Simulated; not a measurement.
Input

```
crystal:
  lattice:
    - [0.0, 2.1431918604, 2.1431918604]
    - [2.1431918604, 0.0, 2.1431918604]
    - [2.1431918604, 2.1431918604, 0.0]
  atoms:
    - { symbol: Ti, position: [0.0, 0.0, 0.0] }
    - { symbol: "N", position: [0.5, 0.5, 0.5] }
basis:
  ecutwfc: 420
kpoints:
  mp_grid: { grid: [18, 18, 18] }
hamiltonian:
  xc: pbesol
scf:
  occupations: { method: gaussian, width: 0.1 }
output:
  forces: true
  stress: true
  eigenvalues: true
  write_density: true
  write_potential: true
  elf: true
  volumetric_format: npy
```

Launched as:

```sh
dft run input.yaml --threads 1 --pin off --max-ram 2560MiB --backend cpu --events-out ev --progress --plain --runs-dir out
```

Below, planes, directions and counts refer to the conventional cell (a = 4.29 Å, b = 4.29 Å, c = 4.29 Å, α = 90.00°, β = 90.00°, γ = 90.00°).

Space group Fm-3m; changed on purpose from its base cell (volume × 1.06); computed pressure about −15 GPa in this cell; computed without spin polarisation.

Computed with an electronic-structure code, DFT PBEsol, scalar-relativistic, plane waves, PAW.

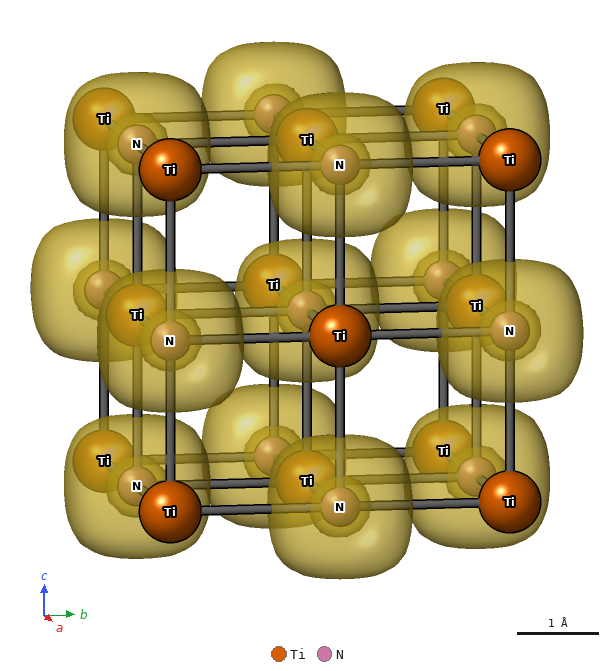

TiN. Isosurface of the electron localisation function at 0.6 (yellow), seen slightly off an axis. Only the valence region is drawn (cores and ρ < 0.01 e/Å³ removed). Sticks mark near contacts.

In a PAW calculation such maps are meaningful between the atoms, not at the nuclei.

### What do the ELF domains correspond to?

The surface consists of four regions wrapped around N (the valence shell of each), counted in one cell of 8 atoms. Regions shared between cells count once. Profiles from the grid: Ti–N (2.14 Å): the ELF peaks at about 0.80 in the valence shell of N, 0.6 Å from its nucleus, and is about 0.20 at the midpoint; no shared electron pair shows on this line.

### Does the calculation make it a metal, or give it a gap?

It has no gap at the Fermi level in this calculation; for some compounds with open d or f shells that is a failure of the functional, or of the magnetic order tried, and not a property.

A run of the PBEsol single point behind this (2 atoms in its input) needed 4.4 s of wall time on one thread of Arm Neoverse V1, with a peak memory of 0.33 GiB. The host was shared, and the program was a development build.
